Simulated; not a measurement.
Geometry relaxation, with input and output: HgTe (part 2 of 2)

HgTe (6 atoms in the cell); DFT PBE, scalar-relativistic, plane waves, PAW; cutoff 420 eV, 12×12×4 k-mesh, Gaussian smearing of 0.02 eV. The structure derives from a Materials Project entry. The run did not end well. It belongs to a series of runs on one base structure; here: relaxed at -1 GPa.

Geometry of the input (Å; fractional positions):
```
4.7414  0.0000  0.0000
-2.3707  4.1062  0.0000
0.0000  0.0000  10.4501
Hg 0.3187  0.3187  0.0000
Hg 0.0000  0.6813  0.6667
Hg 0.6813  0.0000  0.3333
Te 0.4866  0.4866  0.5000
Te -0.0000  0.5134  0.1667
Te 0.5134  0.0000  0.8333
```

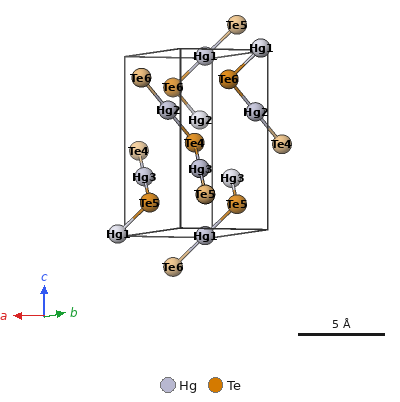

**Figure 1.** The geometry at step 5 of the log (ball-and-stick view of the cell of the calculation, seen at an oblique angle; neighbours outside the cell are drawn fainter; atoms are numbered from 1 in the order of the input).

**The program's output, continued**
```
SCF iter   1: F=—  HF=-62380.663149 eV  |F-HF|=—  |Δ(HF+E_count)|=         —  Δρ=1.14e-3  dr2=1.78e-3  ethr=1.62e-6  ⟨swp⟩=2.9  Hψ=21685  notcnv=0
preconditioner: auto → Resta (q_TF=auto, 2.341 Å⁻¹)  ε∞=4.0  [insulator: Δε(μ)=1.545 eV  Ē_g=9.543 eV  σ=0.020 eV  W_gap=1.00  n_scr=50 (ndim 8)  ℏωp=16.6 eV  f_vac=0.228  D(μ)=0.00/eV (n_scr^D=0)  ε∞_Penn≈4.0]
SCF iter   2: F=—  HF=-62380.662968 eV  |F-HF|=—  |Δ(HF+E_count)|=   1.81e-4  Δρ=5.96e-4  dr2=4.83e-4  ethr=1.62e-6  ⟨swp⟩=2.0  Hψ=6229  notcnv=0
SCF iter   3: F=—  HF=-62380.663002 eV  |F-HF|=—  |Δ(HF+E_count)|=   3.42e-5  Δρ=7.98e-5  dr2=1.93e-5  ethr=4.47e-7  ⟨swp⟩=2.3  Hψ=6570  notcnv=0
SCF iter   4: F=—  HF=-62380.662976 eV  |F-HF|=—  |Δ(HF+E_count)|=   2.59e-5  Δρ=2.39e-5  dr2=2.03e-6  ethr=1.78e-8  ⟨swp⟩=2.0  Hψ=6294  notcnv=0
SCF iter   5: F=—  HF=-62380.663169 eV  |F-HF|=—  |Δ(HF+E_count)|=   1.93e-4  Δρ=9.90e-6  dr2=3.09e-7  ethr=1.88e-9  ⟨swp⟩=2.0  Hψ=7446  notcnv=0
SCF iter   6: F=—  HF=-62380.663169 eV  |F-HF|=—  |Δ(HF+E_count)|=   3.38e-7  Δρ=1.78e-6  dr2=1.25e-8  ethr=2.86e-10  ⟨swp⟩=2.1  Hψ=6772  notcnv=0
SCF iter   7: F=—  HF=-62380.663169 eV  |F-HF|=—  |Δ(HF+E_count)|=   3.12e-8  Δρ=4.95e-7  dr2=9.21e-10  ethr=1.16e-11  ⟨swp⟩=2.0  Hψ=7383  notcnv=0
SCF iter   8: F=-62380.663169 eV  HF=-62380.663169 eV  |F-HF|=9.46e-11  |Δ(HF+E_count)|=   2.07e-9  Δρ=2.05e-7  dr2=1.20e-10  ethr=1.00e-12  ⟨swp⟩=5.7  Hψ=16236  notcnv=0
SCF 9 converged in 8 iterations: F = -62380.663169 eV  dr2 = 1.20e-10
relax step   9: F+E_penalty+E_count = -62380.66316929 eV  Δ(F+E_penalty+E_count) = -5.357e-3 eV  max|allowed force component| = 3.855e-3 eV/Å  Δτ_max = 0.0062 Å  P = -0.992 GPa  Ω = 270.741 Å³  energy of the carried Pulay correction = -1.173e-2 eV  (8 SCF iters, accepted)
Basis set: ecut = 420 eV, 5275 PW (Γ), exchange–correlation on 72×72×150 points (8 copies of the dense FFT grid, shifted against one another)
Initial wavefunctions: pseudopotential atomic-orbital guess (no wavefunctions were taken with the density)
iter 1 solved again at ethr=1.13e-6 eV; its pass at ethr=3.10e-3 eV (dr2=1.22e-3 eV) is discarded
SCF iter   1: F=—  HF=-62380.621868 eV  |F-HF|=—  |Δ(HF+E_count)|=         —  Δρ=1.11e-3  dr2=2.48e-4  ethr=1.13e-6  ⟨swp⟩=3.8  Hψ=31434  notcnv=0
preconditioner: auto → Resta (q_TF=auto, 2.341 Å⁻¹)  ε∞=4.0  [insulator: Δε(μ)=1.544 eV  Ē_g=9.542 eV  σ=0.020 eV  W_gap=1.00  n_scr=50 (ndim 8)  ℏωp=16.6 eV  f_vac=0.228  D(μ)=0.00/eV (n_scr^D=0)  ε∞_Penn≈4.0]
SCF iter   2: F=—  HF=-62380.679381 eV  |F-HF|=—  |Δ(HF+E_count)|=   5.75e-2  Δρ=5.51e-4  dr2=3.89e-5  ethr=2.30e-7  ⟨swp⟩=3.0  Hψ=10253  notcnv=0
SCF iter   3: F=—  HF=-62380.702000 eV  |F-HF|=—  |Δ(HF+E_count)|=   2.26e-2  Δρ=1.67e-4  dr2=7.45e-6  ethr=3.60e-8  ⟨swp⟩=2.0  Hψ=7110  notcnv=0
SCF iter   4: F=—  HF=-62380.704429 eV  |F-HF|=—  |Δ(HF+E_count)|=   2.43e-3  Δρ=7.43e-6  dr2=1.41e-7  ethr=6.89e-9  ⟨swp⟩=2.0  Hψ=6549  notcnv=0
SCF iter   5: F=—  HF=-62380.704431 eV  |F-HF|=—  |Δ(HF+E_count)|=   1.79e-6  Δρ=2.80e-6  dr2=2.79e-8  ethr=1.30e-10  ⟨swp⟩=2.0  Hψ=7383  notcnv=0
```

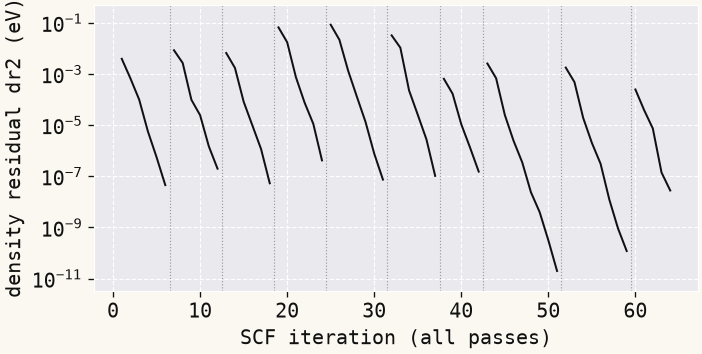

**Figure 2.** Convergence of the self-consistent field: density residual dr2 against the SCF iteration. Dotted lines part the SCF passes that the log prints in full.

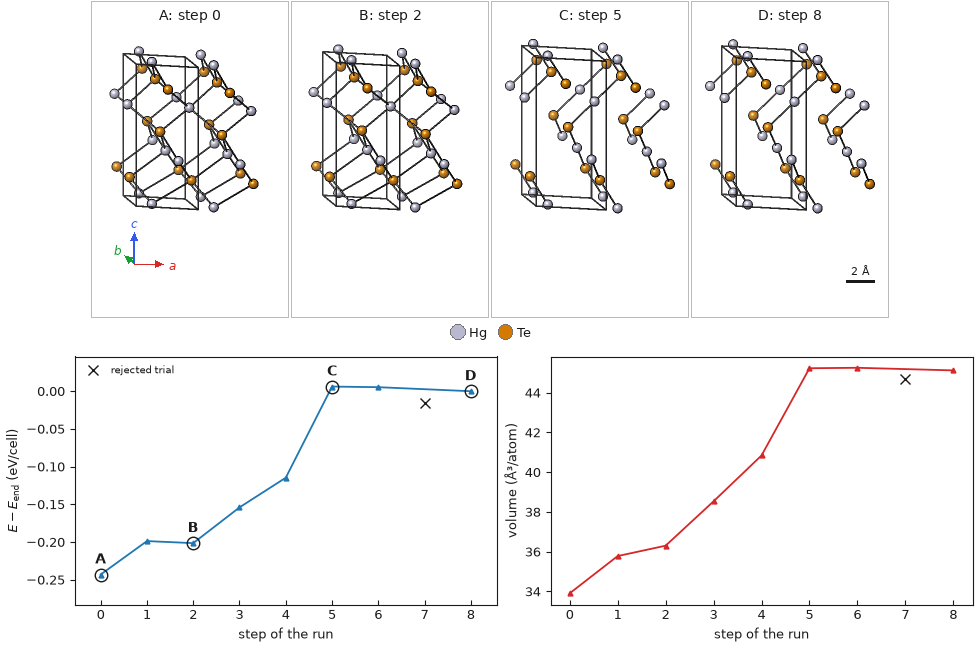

**Figure 3.** Frames of the relaxation (ball-and-stick view of the cell of the calculation, repeated 2 × 2 × 1, seen slightly off an axis) above the curves, on which the letters mark them (the first geometry is step 0 here and step 1 in the log).

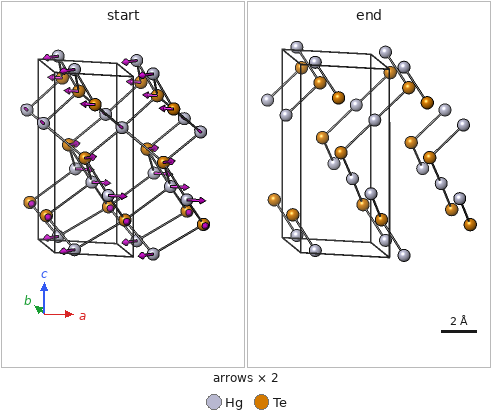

**Figure 4.** Before (left) and after (right) the relaxation, at one scale (ball-and-stick view of the cell of the calculation, repeated 2 × 2 × 1, seen slightly off an axis). The pink arrows give the displacements (without the part carried along by the change of the cell), magnified 2 times. The run was cut off at its time limit before it had confirmed the relaxation, so the last structure need not be the relaxed one. The largest moves relative to the cell, 0.59 Å, are those of Hg1, Hg2 and Hg3. Largest moves by element: Hg 0.59 Å, Te 0.47 Å. The volume changes by +33.1 %, with a = b 4.741 → 5.353 Å (+12.9 %), c 10.450 → 10.912 Å (+4.4 %). Distances before and after: Hg1–Te5 3.367 → 4.207 Å. Among the angles that change: Te4–Hg3–Te5 167.7° → 178.7°, Hg2–Te4–Hg3 104.8° → 100.0°. The space group stays P3_121 (No. 152). Over 8 geometry steps the energy rises by 0.243 eV per cell of the calculation. The largest force component goes from 0.064 to 0.0039 eV/Å. The pressure goes from −0.35 to −0.99 GPa. The line search rejected the trial step at point 7 (counted from 0) and went back. (Atoms are counted from 1 in the order of the input.)

```
Step cancelled. What follows is not a result of the run: it is the report of the last solve that finished, which converged after 8 SCF iterations.
Free energy (F): -62380.663169 eV
Harris-Foulkes:  -62380.663169 eV  (|F-HF|=9.46e-11)
Internal energy: -62380.663169 eV  (E = F + TS)
E sigma→0 (E₀):  -62380.663169 eV
Fermi energy:    5.469567 eV
--- Per-component energies (eV) ---
  E_band       = -2665.296140
  E_kinetic    = 2348.805668
  E_local      = -16532.092518  (includes V_loc(G=0)·N_el)
  E_nonlocal   = -714.431874
  E_hartree    = 7896.493281
  E_xc         = -1030.338604
  E_vxc        = -1093.611274  (∫ρ·V_xc dr)
  E_paw        = -43821.237288  (= ΣΔE_a)
  E_vpaw       = -2466.957269  (= ΣTr[D̂ρ^β])
  E_aug_tail   = 0.003448  (compensation charges beyond the density's cutoff)
  E_ewald      = -10527.865282
  E_smearing   = -0.000000  (= −TS)
  E_closure    = -0.000000  (closes the sum)
  Σ components = -62380.663169   (vs F -62380.663169, Δ=0.00e0)
--- Forces (eV/Å), atoms counted from 1 ---
  atom   1  Hg    -0.00112364    -0.00194621     0.00000000
  atom   2  Hg    -0.00112364     0.00194621    -0.00000000
  atom   3  Hg     0.00224728    -0.00000000    -0.00000000
  atom   4  Te    -0.00192750    -0.00333852    -0.00000000
  atom   5  Te    -0.00192750     0.00333852    -0.00000000
  atom   6  Te     0.00385500    -0.00000000     0.00000000
  max |Σ_I F_I| component: 2.95e-17 eV/Å
--- Stress (GPa, compression-positive) ---
       -1.019549      -0.000000      -0.000000
       -0.000000      -1.019549      -0.000000
       -0.000000      -0.000000      -1.008158
  P = ⅓ Tr σ = -1.0158 GPa (-10.158 kbar)
--- Band table (eV; the first three rows and the last of 69) ---
  k-point 0: bands = ["-109.6490", "-109.6490", "-109.6490", "-58.1959", "-58.1959", "-58.1957", "-58.0410", "-58.0410", "-58.0410", "-58.0390", "-58.0389", "-58.0389", "-31.2716", "-31.2716", "-31.2695", "-31.2628", "-31.2627", "-31.2627", "-31.1050", "-31.1050", "-31.1049", "-31.0670", "-31.0670", "-31.0670", "-31.0317", "-31.0312", "-31.0312", "-6.1714", "-5.4771", "-5.4771", "-2.0178", "-2.0178", "-1.7144", "-1.7039", "-1.7039", "-1.6343", "-1.5165", "-1.5165", "-1.4345", "-1.3233", "-1.3233", "-1.3149", "-1.3149", "-1.2791", "-1.2788", "1.0739", "1.0739", "2.2930", "3.4829", "3.5786", "3.5786", "4.6018", "4.6018", "4.6966", "6.2425", "7.4113", "7.4113", "7.8353", "7.8353", "8.6063", "9.3595", "9.3595", "9.8767", "11.7077", "11.7077"]
  k-point 1: bands = ["-109.6490", "-109.6490", "-109.6490", "-58.1959", "-58.1958", "-58.1957", "-58.0410", "-58.0410", "-58.0409", "-58.0389", "-58.0389", "-58.0389", "-31.2721", "-31.2708", "-31.2696", "-31.2628", "-31.2627", "-31.2626", "-31.1050", "-31.1049", "-31.1049", "-31.0669", "-31.0669", "-31.0669", "-31.0316", "-31.0313", "-31.0311", "-6.1203", "-5.7454", "-5.2395", "-2.2620", "-1.8249", "-1.7419", "-1.6714", "-1.6648", "-1.6019", "-1.5501", "-1.5123", "-1.4560", "-1.3323", "-1.3249", "-1.3098", "-1.3004", "-1.2849", "-1.2792", "0.9302", "1.3520", "2.1252", "3.5004", "3.5614", "3.5864", "4.6035", "4.6043", "4.6656", "6.4423", "7.2133", "7.3885", "7.6211", "8.3261", "8.6167", "9.1252", "9.6752", "9.7328", "11.1257", "11.2946"]
  k-point 2: bands = ["-109.6490", "-109.6490", "-109.6490", "-58.1959", "-58.1957", "-58.1957", "-58.0410", "-58.0410", "-58.0410", "-58.0389", "-58.0389", "-58.0389", "-31.2722", "-31.2701", "-31.2701", "-31.2627", "-31.2627", "-31.2626", "-31.1050", "-31.1049", "-31.1049", "-31.0669", "-31.0669", "-31.0669", "-31.0315", "-31.0315", "-31.0310", "-5.9724", "-5.9724", "-5.1392", "-2.3721", "-1.7769", "-1.7769", "-1.6159", "-1.5958", "-1.5738", "-1.5738", "-1.5136", "-1.5136", "-1.3355", "-1.3284", "-1.2959", "-1.2959", "-1.2869", "-1.2869", "0.8888", "1.7437", "1.7437", "3.5332", "3.5332", "3.5883", "4.6042", "4.6230", "4.6230", "6.8573", "6.8573", "7.2905", "7.6377", "8.6290", "8.6290", "9.2827", "9.2827", "9.8428", "10.9824", "10.9824"]
  k-point 68: bands = ["-109.6490", "-109.6490", "-109.6490", "-58.1959", "-58.1957", "-58.1957", "-58.0410", "-58.0410", "-58.0410", "-58.0390", "-58.0390", "-58.0389", "-31.2723", "-31.2701", "-31.2701", "-31.2628", "-31.2628", "-31.2626", "-31.1050", "-31.1050", "-31.1050", "-31.0670", "-31.0670", "-31.0669", "-31.0317", "-31.0317", "-31.0308", "-5.8103", "-5.8103", "-5.2763", "-2.3381", "-1.7225", "-1.7225", "-1.6114", "-1.5638", "-1.5638", "-1.5517", "-1.4095", "-1.4095", "-1.3237", "-1.3161", "-1.2932", "-1.2932", "-1.2660", "-1.2660", "1.0550", "1.1117", "1.1117", "3.0892", "3.0892", "3.2577", "3.8340", "3.8340", "4.0699", "7.2661", "7.3011", "7.3011", "8.6826", "8.6826", "8.6912", "9.7357", "9.9396", "9.9396", "11.4587", "11.9713"]
End of that report.
Error: SIGTERM received: cancelled by the caller after 5 completed SCF iterations
```

**Trajectory as extended XYZ (Å, eV, eV/Å), 9 frames, from step=1 to step=9**
```
6
Lattice="4.7414 0.0000 0.0000 -2.3707 4.1062 0.0000 0.0000 0.0000 10.4501" Properties=species:S:1:pos:R:3:forces:R:3 step=1 energy=-62380.90614 pressure_GPa=-0.35
Hg    0.7555    1.3085    0.0000   -0.0044  -0.0077   0.0000
Hg   -1.6152    2.7976    6.9667   -0.0044   0.0077   0.0000
Hg    3.2304    0.0000    3.4834    0.0089   0.0000   0.0000
Te    1.1536    1.9981    5.2250    0.0318   0.0550   0.0000
Te   -1.2171    2.1081    1.7417    0.0318  -0.0550   0.0000
Te    2.4342    0.0000    8.7084   -0.0635   0.0000   0.0000
6
Lattice="4.8362 0.0000 0.0000 -2.4181 4.1883 0.0000 0.0000 0.0000 10.5992" Properties=species:S:1:pos:R:3:forces:R:3 step=2 energy=-62380.86183 pressure_GPa=-0.95
Hg    0.7705    1.3345    0.0000   -0.0532  -0.0921   0.0000
Hg   -1.6476    2.8538    7.0661   -0.0532   0.0921   0.0000
Hg    3.2953    0.0000    3.5331    0.1063   0.0000   0.0000
Te    1.2185    2.1105    5.2996   -0.0173  -0.0300   0.0000
Te   -1.1996    2.0778    1.7665   -0.0173   0.0300   0.0000
Te    2.3992    0.0000    8.8327    0.0346   0.0000   0.0000
6
Lattice="4.8781 0.0000 0.0000 -2.4391 4.2246 0.0000 0.0000 0.0000 10.5700" Properties=species:S:1:pos:R:3:forces:R:3 step=3 energy=-62380.86456 pressure_GPa=-0.86
Hg    0.7434    1.2876    0.0000   -0.0470  -0.0814   0.0000
Hg   -1.6957    2.9370    7.0467   -0.0470   0.0814   0.0000
Hg    3.3914    0.0000    3.5233    0.0940   0.0000   0.0000
Te    1.2413    2.1500    5.2850   -0.0144  -0.0250   0.0000
Te   -1.1977    2.0745    1.7617   -0.0144   0.0250   0.0000
Te    2.3955    0.0000    8.8084    0.0289   0.0000   0.0000
6
Lattice="5.0206 0.0000 0.0000 -2.5103 4.3479 0.0000 0.0000 0.0000 10.5924" Properties=species:S:1:pos:R:3:forces:R:3 step=4 energy=-62380.81717 pressure_GPa=-1.46
Hg    0.6622    1.1470    0.0000    0.0068   0.0117   0.0000
Hg   -1.8481    3.2010    7.0616    0.0068  -0.0117   0.0000
Hg    3.6962    0.0000    3.5308   -0.0135   0.0000   0.0000
Te    1.2995    2.2508    5.2962    0.1517   0.2628   0.0000
Te   -1.2108    2.0972    1.7654    0.1517  -0.2628   0.0000
Te    2.4216    0.0000    8.8270   -0.3034   0.0000   0.0000
6
Lattice="5.1736 0.0000 0.0000 -2.5868 4.4804 0.0000 0.0000 0.0000 10.5720" Properties=species:S:1:pos:R:3:forces:R:3 step=5 energy=-62380.77783 pressure_GPa=0.08
Hg    0.5762    0.9981    0.0000    0.0229   0.0397   0.0000
Hg   -2.0105    3.4824    7.0480    0.0229  -0.0397   0.0000
Hg    4.0211    0.0000    3.5240   -0.0459   0.0000   0.0000
Te    1.4301    2.4770    5.2860   -0.0931  -0.1613   0.0000
Te   -1.1567    2.0035    1.7620   -0.0931   0.1613   0.0000
Te    2.3134    0.0000    8.8100    0.1862   0.0000   0.0000
6
Lattice="5.3509 0.0000 0.0000 -2.6755 4.6340 0.0000 0.0000 0.0000 10.9452" Properties=species:S:1:pos:R:3:forces:R:3 step=6 energy=-62380.65700 pressure_GPa=-0.84
Hg    0.5571    0.9650    0.0000   -0.0148  -0.0257   0.0000
Hg   -2.1183    3.6690    7.2968   -0.0148   0.0257   0.0000
Hg    4.2366    0.0000    3.6484    0.0296   0.0000   0.0000
Te    1.5427    2.6720    5.4726   -0.0446  -0.0772   0.0000
Te   -1.1328    1.9620    1.8242   -0.0446   0.0772   0.0000
Te    2.2655    0.0000    9.1210    0.0891   0.0000   0.0000
6
Lattice="5.3657 0.0000 0.0000 -2.6829 4.6469 0.0000 0.0000 0.0000 10.8903" Properties=species:S:1:pos:R:3:forces:R:3 step=7 energy=-62380.65781 pressure_GPa=-1.01
Hg    0.5536    0.9589    0.0000    0.0030   0.0052   0.0000
Hg   -2.1292    3.6880    7.2602    0.0030  -0.0052   0.0000
Hg    4.2585    0.0000    3.6301   -0.0060   0.0000   0.0000
Te    1.5403    2.6678    5.4452    0.0013   0.0022   0.0000
Te   -1.1426    1.9790    1.8151    0.0013  -0.0022   0.0000
Te    2.2852    0.0000    9.0753   -0.0026   0.0000   0.0000
6
Lattice="5.3339 0.0000 0.0000 -2.6669 4.6193 0.0000 0.0000 0.0000 10.8813" Properties=species:S:1:pos:R:3:forces:R:3 step=8 energy=-62380.67888 pressure_GPa=-1.06 accepted=F
Hg    0.5690    0.9855    0.0000   -0.0075  -0.0130   0.0000
Hg   -2.0979    3.6337    7.2542   -0.0075   0.0130   0.0000
Hg    4.1959    0.0000    3.6271    0.0151   0.0000   0.0000
Te    1.5187    2.6305    5.4407    0.0131   0.0226   0.0000
Te   -1.1482    1.9888    1.8136    0.0131  -0.0226   0.0000
Te    2.2965    0.0000    9.0678   -0.0261   0.0000   0.0000
6
Lattice="5.3525 0.0000 0.0000 -2.6763 4.6354 0.0000 0.0000 0.0000 10.9121" Properties=species:S:1:pos:R:3:forces:R:3 step=9 energy=-62380.66317 pressure_GPa=-0.99
Hg    0.5557    0.9626    0.0000   -0.0011  -0.0019   0.0000
Hg   -2.1205    3.6728    7.2747   -0.0011   0.0019   0.0000
Hg    4.2410    0.0000    3.6374    0.0022   0.0000   0.0000
Te    1.5352    2.6590    5.4560   -0.0019  -0.0033   0.0000
Te   -1.1411    1.9765    1.8187   -0.0019   0.0033   0.0000
Te    2.2822    0.0000    9.0934    0.0039   0.0000   0.0000
```

**What the run reported**

| quantity | value |
| --- | --- |
| outcome | stopped at the time limit |
| space group (tolerance 0.01 Å) | P3₁21 (152) |
| final cell | a = 5.353 Å, b = 5.353 Å, c = 10.912 Å, α = 90.00°, β = 90.00°, γ = 120.00° |
| wall time | 11 min |
| peak memory | 1 GiB |

**Diagnosis**

The run was cut off by its time limit, so the output is incomplete.

Hardware: one thread of Intel Xeon Platinum 8259CL (Skylake/Cascade Lake). The host was shared, and the program was a development build.
